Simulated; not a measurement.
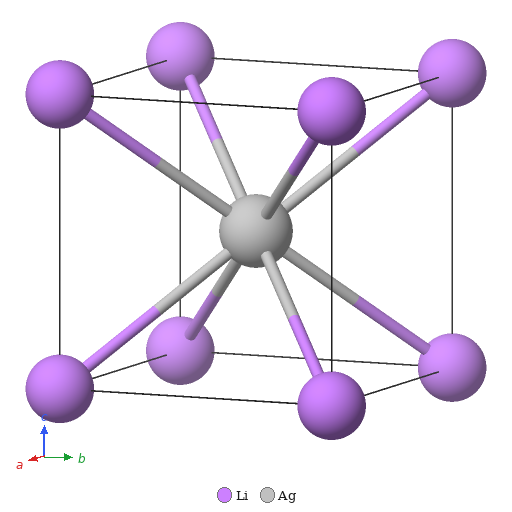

System: LiAg, space group Pm-3m (No. 221). The picture shows the conventional cell.

The given structure:
```
Li Ag
1.0
     3.16800    0.00000    0.00000
     0.00000    3.16800    0.00000
     0.00000    0.00000    3.16800
Li Ag
1 1
Direct
  0.00000 0.00000 0.00000
  0.50000 0.50000 0.50000
```

Calculation: periodic Kohn-Sham DFT of a crystal at fixed atoms, scaled to the stated factor times the given cell; pressure positive in compression. Level: LDA.

method frozen-core PAW; relativity scalar; k mesh 13×13×13; occupations Fermi–Dirac; smearing width 0.05 eV; wave cutoff 420 eV; PAW set soft_2.

V(given) is 15.90 Å³/atom.

Describe the result: the pressure against V/V(given). The V/V(given) takes the values 0.94, 0.96, 0.98, 0.99, 1.00, 1.01, 1.02, 1.04, 1.06.

The pressure falls from −2.770 GPa at V/V(given) 0.94 to −6.764 GPa at 1.06.

| V/V(given) | pressure (GPa) |
| --- | --- |
| 0.94 | −2.770 |
| 0.96 | −3.677 |
| 0.98 | −4.472 |
| 0.99 | −4.831 |
| 1.00 | −5.167 |
| 1.01 | −5.481 |
| 1.02 | −5.774 |
| 1.04 | −6.304 |
| 1.06 | −6.764 |

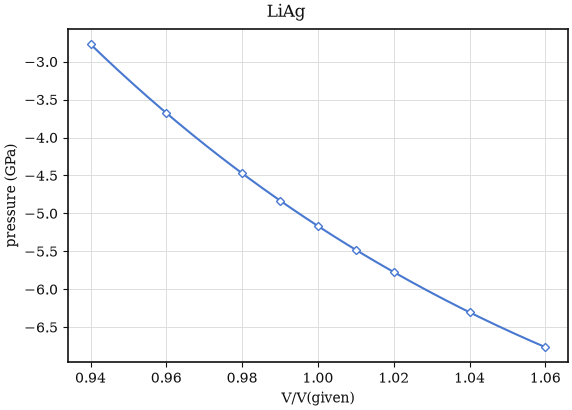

Note: PAW files made with PBE; the volumes run don't bracket the minimum of the energy, so any equilibrium value is extrapolated.

Time and hardware: 9 timed runs behind this (inputs of 2 atoms) took 2.9 to 11 s of wall time each (median 3 s), on one thread of Arm Neoverse V2. Launch command: `dft run input.yaml --threads 1 --pin off --max-ram 3072MiB --backend cpu --events-out ev --progress --plain --runs-dir out`. The hosts were shared, so the times are rough. The program was a development build.
